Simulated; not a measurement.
# Ga26Sb27: single-point calculation (part 2 of 2)

Ga26Sb27 (defect cell, 53 atoms in the cell); DFT PBE, scalar-relativistic, plane waves, PAW, spin-polarised; cutoff 420 eV, 1×1×1 k-mesh, Gaussian smearing of 0.05 eV, collinear spins. The structure derives from an entry of the Crystallography Open Database.

Output, continued:
```
Per-site moments (μB) at R_I (Å): [(0.014358816638597992, 1.0979200359773724), (0.014395665608144577, 1.096940943666723), (0.014035096205810598, 1.0992075874107208), (0.0070113646927341365, 1.0941869863114957), (0.013794007153444943, 1.0987837888380796), (0.013852756933614005, 1.0953950374694457), (0.013851674435177225, 1.0970611629395755), (0.015526860488607531, 1.0914683564559144), (0.013915407570630992, 1.0984878847303556), (0.00698044141758287, 1.09404314471069), (0.013904707396197997, 1.0988769289398477), (0.0069565850885650584, 1.094130894451083), (0.00695679727842924, 1.0938841716503163), (0.010352818121220575, 1.0939376446294293), (0.01341594300772583, 1.0977197514324322), (0.01036099573583183, 1.093904065662181), (0.0103718768192312, 1.093949914741852), (0.01391652393872555, 1.095942674840665), (0.013655524079175228, 1.096024394591241), (0.015399540719576511, 1.0914773034037035), (0.013342523714751274, 1.0980278842599542), (0.010352305335919236, 1.0939901195102195), (0.010362897013817996, 1.0938505746757121), (0.015342439405539263, 1.0908521981817345), (0.01037967333993535, 1.0939777801920751), (0.015403728111661338, 1.0905307256655987), (0.07963800001954016, 1.0979200359773724), (0.03970425266854414, 1.09404314471069), (0.07775734919006429, 1.096940943666723), (0.039112001365695793, 1.094130894451083), (0.038838934194369026, 1.094132123768544), (0.015687212354901846, 1.0939376446294293), (0.07451332364588535, 1.0953950374694457), (0.015925908323670187, 1.0941620609156668), (0.015997501016488797, 1.0941511217097692), (0.03919118108187968, 1.094243504949442), (0.038904624441028275, 1.0941583860865036), (0.01565434116973501, 1.0940624111782806), (0.03834802519855874, 1.094294349436734), (0.015713909171347896, 1.0938841716503163), (0.01575447354021773, 1.0942175094363011), (0.01574918675978081, 1.093904065662181), (0.015828920763293668, 1.0946461247875328), (0.015875045526784662, 1.093949914741852), (0.07534366582210263, 1.095942674840665), (0.01579450648503781, 1.0941413292855946), (0.015945857280979466, 1.0943610468161311), (0.01574767995874076, 1.0939901195102195), (0.015800729942135504, 1.0947901839262706), (0.01578842087129794, 1.0938505746757121), (0.01606642158557771, 1.0941423571994844), (0.016056946077990308, 1.0939777801920751), (0.0106323791060802, 1.0905307256655987)]
Free energy (F): -273431.382854 eV
Harris-Foulkes:  -273431.382854 eV  (|F-HF|=1.41e-8)
Internal energy: -273431.307978 eV  (E = F + TS)
E sigma→0 (E₀):  -273431.345416 eV
Entropy (-TS):   -0.074876 eV (-1.413 meV/atom)
Fermi energy:    7.735744 eV
--- Per-component energies (eV) ---
  E_band       = -7021.465587
  E_kinetic    = 8630.425536
  E_local      = -104220.157373  (includes V_loc(G=0)·N_el)
  E_nonlocal   = 20847.637559
  E_hartree    = 47968.520851
  E_xc         = -5525.219967
  E_vxc        = -4095.799305  (∫ρ·V_xc dr)
  E_paw        = -175286.818396  (= ΣΔE_a)
  E_vpaw       = -24120.612957  (= ΣTr[D̂ρ^β])
  E_aug_tail   = -0.002699  (compensation charges beyond the density's cutoff)
  E_ewald      = -65845.693488
  E_smearing   = -0.074876  (= −TS)
  E_closure    = -0.000000  (closes the sum)
  Σ components = -273431.382854   (vs F -273431.382854, Δ=0.00e0)
--- Forces (eV/Å), atoms counted from 1 ---
  atom   1  Ga    -0.01634658     0.00360288    -0.00487783
  atom   2  Ga     0.00021276    -0.00074761    -0.01170769
  atom   3  Ga    -0.01241356    -0.00091055    -0.00680728
  atom   4  Ga    -0.00092608     0.00785842     0.01107664
  atom   5  Ga     0.00997755    -0.00400507    -0.00602418
  atom   6  Ga    -0.01885714    -0.02562931    -0.01036370
  atom   7  Ga     0.01555822     0.00499311    -0.01365427
  atom   8  Ga    -0.00360399     0.00903466     0.00649521
  atom   9  Ga    -0.00449389    -0.00115132    -0.01454600
  atom  10  Ga     0.00189566    -0.00351886     0.01089637
  atom  11  Ga     0.00066038     0.00412435    -0.01132359
  atom  12  Ga     0.01242470     0.01116297    -0.00224369
  atom  13  Ga    -0.01309311    -0.01074070    -0.00706950
  atom  14  Ga    -0.00007753     0.00025214     0.00517652
  atom  15  Ga    -0.01689608    -0.00073188     0.01253985
  atom  16  Ga     0.00402955     0.00167417     0.00304104
  atom  17  Ga     0.00105784     0.00811800    -0.00222153
  atom  18  Ga    -0.01211419    -0.00211868    -0.01541693
  atom  19  Ga     0.00445659     0.01748709    -0.02027786
  atom  20  Ga     0.00311991    -0.00457675     0.00081413
  atom  21  Ga     0.00505031    -0.00792035     0.00511376
  atom  22  Ga     0.00886991    -0.00669818    -0.00158748
  atom  23  Ga    -0.00197799    -0.00212169     0.00213789
  atom  24  Ga     0.00672905    -0.00189352    -0.00000517
  atom  25  Ga     0.00199807    -0.00090591     0.00037258
  atom  26  Ga    -0.00249660    -0.00245409    -0.00242817
  atom  27  Sb     0.04268970     0.02453365     0.03949038
  atom  28  Sb     0.00158790    -0.00140388     0.03259604
  atom  29  Sb    -0.02643322    -0.02767987     0.04768326
  atom  30  Sb    -0.00116030     0.03514784    -0.01067310
  atom  31  Sb    -0.03706988    -0.01240648     0.00358525
  atom  32  Sb     0.01174124    -0.00462728     0.00738237
  atom  33  Sb    -0.01438761     0.03740277    -0.01458168
  atom  34  Sb     0.00639139     0.00077089    -0.00828985
  atom  35  Sb    -0.00287743    -0.00981958    -0.00526728
  atom  36  Sb     0.04121476     0.01232681     0.00765039
  atom  37  Sb    -0.00225947    -0.03964634    -0.00488200
  atom  38  Sb    -0.00757975     0.00484390     0.00619815
  atom  39  Sb    -0.00532057     0.00278143    -0.04252034
  atom  40  Sb     0.00437926     0.00921929     0.00471039
  atom  41  Sb    -0.00442890    -0.00811478     0.00411122
  atom  42  Sb    -0.00099419     0.00806227     0.00490650
  atom  43  Sb    -0.00526171    -0.00033180    -0.00300731
  atom  44  Sb    -0.00606017     0.00073809     0.00818480
  atom  45  Sb     0.03101988    -0.02686861    -0.00270472
  atom  46  Sb    -0.00185798    -0.00271980     0.00702244
  atom  47  Sb     0.00007026     0.00334300    -0.00223205
  atom  48  Sb     0.00019415     0.00935680     0.00017454
  atom  49  Sb     0.00220265    -0.00075474    -0.00383841
  atom  50  Sb    -0.00103570    -0.00611826    -0.00089244
  atom  51  Sb     0.00250008    -0.00206629     0.00083921
  atom  52  Sb    -0.00156901     0.00269719    -0.00046583
  atom  53  Sb     0.00155910    -0.00084712    -0.00226155
  max |Σ_I F_I| component: 2.75e-5 eV/Å
--- Band table (eV) ---
  k-point 0 ↑: bands = ["-21.1872", "-21.1865", "-21.1862", "-21.1858", "-21.1852", "-21.1845", "-21.1844", "-21.1840", "-21.1836", "-21.1825", ... 236 levels left out ..., "-7.3699", "-7.3687", "-7.3685", "-7.3683", "-7.3676", "-7.3665", "-7.3660", "-7.3649", "-7.3637", "-7.3633", "-7.3628", "-7.3624", "-7.3613", "-7.3608", "-7.3601", "-7.3580", "-7.3572", "-7.3561", "-7.3548", "-3.8112", "-2.8638", "-2.8234", "-2.8230", "-2.8229", "-2.7677", "-2.7650", "-2.7627", "-2.6598", "-2.4091",
      "-2.4090", "-2.3710", "-2.3694", "-2.3681", "-2.2536", "-1.6796", "-1.6794", "-1.6728", "-1.6721", "-1.6712", "-1.6230", "-1.6208", "-1.6186", "-1.5017", "-1.4962", "-1.4903", "-1.4509", "1.1674", "1.1681", "1.1691", "1.1997", "1.2007", "1.2009", "1.2030", "1.2040", "1.2673", "1.2692", "1.2709", "1.7444", "2.3333", "2.3336", "2.3345", "2.3519", "2.3524", "2.3885", "2.4333", "2.4370", "2.4407", "2.4430", "2.4878",
      "2.4916", "2.4949", "3.8784", "3.9133", "3.9144", "3.9152", "3.9171", "3.9182", "3.9185", "3.9290", "3.9291", "4.0362", "4.0374", "4.0390", "4.6108", "5.4448", "5.4460", "5.4462", "5.4618", "5.4625", "5.4638", "5.4801", "5.4817", "5.4826", "5.5311", "5.5316", "5.5329", "5.6550", "5.6570", "5.6579", "5.6864", "5.6868", "5.7820", "5.7861", "5.7893", "5.7902", "6.0055", "6.0070", "6.0081", "6.6362",
      "6.6371", "6.6387", "6.6539", "6.6560", "6.6582", "6.6772", "6.6781", "6.7266", "6.7286", "6.7341", "6.7478", "6.7494", "7.1214", "7.1232", "7.1256", "7.7131", "7.7190", "7.7242", "7.7332", "8.1987", "8.2052", "8.2066", "8.2085", "8.2610", "8.2635", "8.2659", "8.4822", "8.5348", "8.5357", "8.6028", "8.6033", "8.6036", "8.8722", "9.1510", "9.1518", "9.2605", "9.2641", "9.2657", "9.2664", "9.2675",
      "9.2701", "9.2784", "9.2807", "9.2845", "9.6235", "9.6896", "9.6904", "9.8314", "9.8336", "9.8363", "10.4267", "10.4295", "10.4334", "10.6058", "11.2543", "11.2546", "11.3508", "11.3528", "11.3550", "11.3632", "11.3653", "11.3668", "11.3873", "11.3875", "11.3909", "11.3994", "11.4049", "11.6530", "11.6582", "11.6620", "12.5882", "12.5894", "12.5902", "12.7722", "12.7729", "12.7751", "12.7755", "12.7759", "12.8515", "12.8521",
      "12.8528", "13.4272", "13.5063", "13.5194", "13.5211", "13.5231", "13.5493", "13.5898", "13.5916", "13.5966", "13.5968"]
  k-point 0 ↓: bands = ["-21.1757", "-21.1748", "-21.1745", "-21.1740", "-21.1735", "-21.1723", "-21.1723", "-21.1715", "-21.1710", "-21.1700", ... 236 levels left out ..., "-7.3656", "-7.3651", "-7.3643", "-7.3639", "-7.3632", "-7.3626", "-7.3620", "-7.3605", "-7.3601", "-7.3595", "-7.3590", "-7.3588", "-7.3580", "-7.3573", "-7.3567", "-7.3545", "-7.3538", "-7.3525", "-7.3512", "-3.7793", "-2.8337", "-2.7932", "-2.7928", "-2.7926", "-2.7338", "-2.7309", "-2.7286", "-2.6253", "-2.3764",
      "-2.3763", "-2.3347", "-2.3329", "-2.3312", "-2.1996", "-1.6401", "-1.6395", "-1.6384", "-1.6356", "-1.6354", "-1.6006", "-1.5984", "-1.5960", "-1.4272", "-1.4207", "-1.4128", "-1.3954", "1.1928", "1.1937", "1.1946", "1.2240", "1.2244", "1.2291", "1.2306", "1.2322", "1.2982", "1.2998", "1.3013", "1.7820", "2.3602", "2.3607", "2.3617", "2.3813", "2.3817", "2.4104", "2.4626", "2.4701", "2.4730", "2.4748", "2.5234",
      "2.5261", "2.5287", "3.9015", "3.9367", "3.9373", "3.9381", "3.9383", "3.9392", "3.9392", "3.9638", "3.9640", "4.0843", "4.0853", "4.0867", "4.7275", "5.4782", "5.4791", "5.4794", "5.4963", "5.4964", "5.4972", "5.5173", "5.5181", "5.5185", "5.5569", "5.5574", "5.5584", "5.6874", "5.6888", "5.6895", "5.7292", "5.7296", "5.8031", "5.8222", "5.8251", "5.8274", "6.0515", "6.0520", "6.0523", "6.6761",
      "6.6763", "6.6768", "6.6890", "6.6902", "6.6913", "6.7085", "6.7093", "6.7600", "6.7617", "6.7658", "6.7913", "6.7922", "7.1955", "7.1967", "7.1981", "7.7595", "7.7891", "7.7918", "7.7944", "8.2195", "8.2309", "8.2325", "8.2349", "8.2902", "8.2929", "8.2960", "8.5068", "8.5591", "8.5600", "8.6252", "8.6257", "8.6259", "8.8933", "9.1738", "9.1746", "9.2830", "9.2865", "9.2877", "9.2892", "9.2906",
      "9.2928", "9.3047", "9.3068", "9.3102", "9.6444", "9.7095", "9.7103", "9.8593", "9.8617", "9.8640", "10.4488", "10.4517", "10.4558", "10.6455", "11.2816", "11.2819", "11.3742", "11.3764", "11.3787", "11.3834", "11.3854", "11.3868", "11.4092", "11.4093", "11.4172", "11.4256", "11.4310", "11.6878", "11.6932", "11.6971", "12.6303", "12.6308", "12.6313", "12.7969", "12.7982", "12.7989", "12.8012", "12.8019", "12.8786", "12.8790",
      "12.8798", "13.4557", "13.5236", "13.5449", "13.5462", "13.5480", "13.5654", "13.6224", "13.6247", "13.6251", "13.6257"]
--- Löwdin populations: 53 sites ---
  site symbol       q [e]    m [muB]
     0     Ga     13.2611     0.0164
     1     Ga     13.2614     0.0167
     2     Ga     13.2606     0.0158
     3     Ga     13.2582     0.0042
     4     Ga     13.2605     0.0154
     5     Ga     13.2613     0.0159
     6     Ga     13.2605     0.0158
     7     Ga     13.2559     0.0286
     8     Ga     13.2612     0.0156
     9     Ga     13.2581     0.0041
    10     Ga     13.2609     0.0156
    11     Ga     13.2584     0.0041
    12     Ga     13.2586     0.0041
    13     Ga     13.2558     0.0140
    14     Ga     13.2607     0.0149
    15     Ga     13.2556     0.0139
    16     Ga     13.2555     0.0138
    17     Ga     13.2612     0.0160
    18     Ga     13.2609     0.0154
    19     Ga     13.2561     0.0283
    20     Ga     13.2603     0.0147
    21     Ga     13.2554     0.0139
    22     Ga     13.2554     0.0139
    23     Ga     13.2558     0.0279
    24     Ga     13.2553     0.0138
    25     Ga     13.2557     0.0280
    26     Sb     14.8116     0.1834
    27     Sb     14.6761     0.0900
    28     Sb     14.8099     0.1785
    29     Sb     14.6764     0.0887
    30     Sb     14.6770     0.0882
    31     Sb     14.6998     0.0288
    32     Sb     14.8068     0.1704
    33     Sb     14.7005     0.0294
    34     Sb     14.7008     0.0295
    35     Sb     14.6762     0.0888
    36     Sb     14.6766     0.0883
    37     Sb     14.6994     0.0288
    38     Sb     14.6771     0.0871
    39     Sb     14.6989     0.0299
    40     Sb     14.6990     0.0300
    41     Sb     14.7001     0.0291
    42     Sb     14.6992     0.0302
    43     Sb     14.7008     0.0294
    44     Sb     14.8073     0.1728
    45     Sb     14.6998     0.0291
    46     Sb     14.7003     0.0294
    47     Sb     14.7000     0.0291
    48     Sb     14.6994     0.0301
    49     Sb     14.7006     0.0292
    50     Sb     14.7011     0.0298
    51     Sb     14.7014     0.0298
    52     Sb     14.6914     0.0153
  spilling = 0.001470 (of n_electrons = 743.000000)
--- Bader charges: 53 sites ---
  site symbol  charge [e]  shift [e]    m [muB]
     0     Ga      0.3407     0.0007     0.0232
     1     Ga      0.3405     0.0007     0.0232
     2     Ga      0.3408     0.0007     0.0225
     3     Ga      0.3663     0.0008     0.0092
     4     Ga      0.3412     0.0007     0.0221
     5     Ga      0.3415     0.0007     0.0223
     6     Ga      0.3416     0.0007     0.0222
     7     Ga      0.3755     0.0008     0.0237
     8     Ga      0.3409     0.0007     0.0224
     9     Ga      0.3666     0.0008     0.0092
    10     Ga      0.3408     0.0007     0.0222
    11     Ga      0.3663     0.0008     0.0091
    12     Ga      0.3660     0.0008     0.0091
    13     Ga      0.3752     0.0008     0.0144
    14     Ga      0.3418     0.0007     0.0214
    15     Ga      0.3753     0.0008     0.0144
    16     Ga      0.3753     0.0008     0.0144
    17     Ga      0.3417     0.0007     0.0224
    18     Ga      0.3421     0.0007     0.0220
    19     Ga      0.3758     0.0008     0.0235
    20     Ga      0.3423     0.0007     0.0213
    21     Ga      0.3754     0.0008     0.0144
    22     Ga      0.3754     0.0008     0.0144
    23     Ga      0.3760     0.0008     0.0233
    24     Ga      0.3755     0.0008     0.0144
    25     Ga      0.3758     0.0008     0.0234
    26     Sb     -0.2080     0.0004     0.1728
    27     Sb     -0.3430     0.0007     0.0851
    28     Sb     -0.2067     0.0004     0.1687
    29     Sb     -0.3429     0.0007     0.0838
    30     Sb     -0.3432     0.0007     0.0832
    31     Sb     -0.3791     0.0007     0.0305
    32     Sb     -0.2088     0.0004     0.1620
    33     Sb     -0.3797     0.0007     0.0310
    34     Sb     -0.3800     0.0008     0.0311
    35     Sb     -0.3429     0.0007     0.0839
    36     Sb     -0.3430     0.0007     0.0833
    37     Sb     -0.3789     0.0007     0.0304
    38     Sb     -0.3431     0.0007     0.0821
    39     Sb     -0.3733     0.0008     0.0290
    40     Sb     -0.3734     0.0008     0.0290
    41     Sb     -0.3795     0.0008     0.0306
    42     Sb     -0.3736     0.0008     0.0291
    43     Sb     -0.3800     0.0007     0.0308
    44     Sb     -0.2113     0.0004     0.1640
    45     Sb     -0.3793     0.0008     0.0307
    46     Sb     -0.3797     0.0008     0.0310
    47     Sb     -0.3794     0.0007     0.0306
    48     Sb     -0.3738     0.0008     0.0291
    49     Sb     -0.3798     0.0007     0.0306
    50     Sb     -0.3804     0.0008     0.0312
    51     Sb     -0.3805     0.0008     0.0312
    52     Sb     -0.3731     0.0008     0.0183
  estimated error of the sums over rays = 5.7e-4 e
```

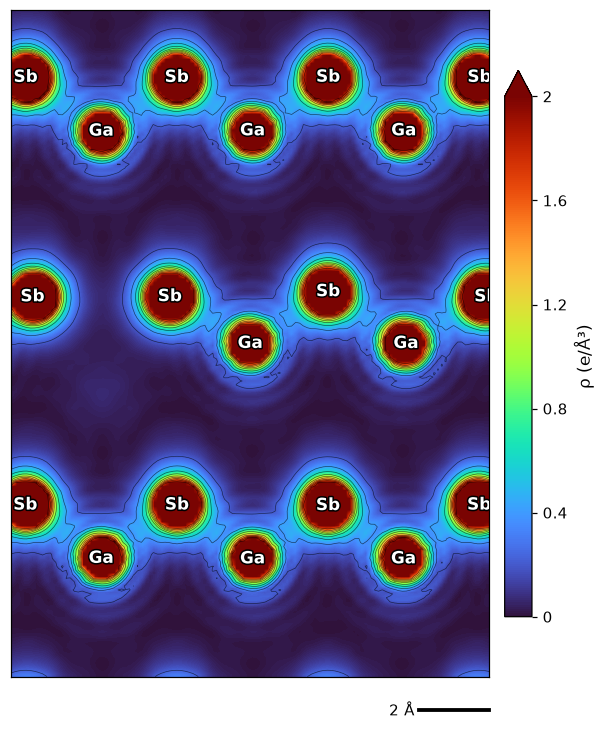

*Valence electron density on the (11̄0) plane of the calculation cell.*

The section cuts through Ga and Sb sites. Ga–Sb (2.64 Å): the density is about 0.46 e/Å³ at the midpoint, with its minimum of 0.36 e/Å³ about 1.1 Å from Ga. The density dies away to nearly zero in the voids. In a PAW calculation such maps are meaningful between the atoms, not at the nuclei.

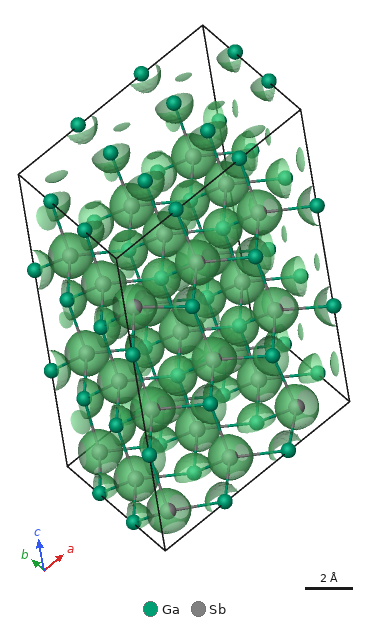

*Isosurface of the valence electron density at 0.6 e/Å³ (green), seen slightly off an axis. Sticks mark near contacts. The outline is the calculation cell.*

At this value the density breaks into separate islands; it holds about 75 % of the electrons treated as valence (semicore included). It is pinched off along the Ga–Sb (2.64 Å) contacts. On the grid the lowest density along these lines, outside the cores, is 0.36 e/Å³ (Ga–Sb, 2.64 Å).

Results in brief:

| quantity | value |
| --- | --- |
| outcome | converged |
| electrons treated | 743 |
| free energy | −273431.3829 eV |
| Fermi energy | 7.736 eV |
| gap on the k-point mesh | none (metallic) |
| net moment of the cell | 2.16 μB |
| integrated absolute moment | 2.20 μB |
| largest force (length of the vector) | 0.063 eV/Å |
| wall time | 2.1 min (CPU time 17 min) |
| peak memory | 3.9 GiB |

Remarks:

Warnings of the run: no lower state was ruled out. The k-point mesh may be coarse for a cell of this size, so the results may not be converged.

Hardware used: 8 threads of Arm Neoverse V2. The host was shared, and the program was a development build.
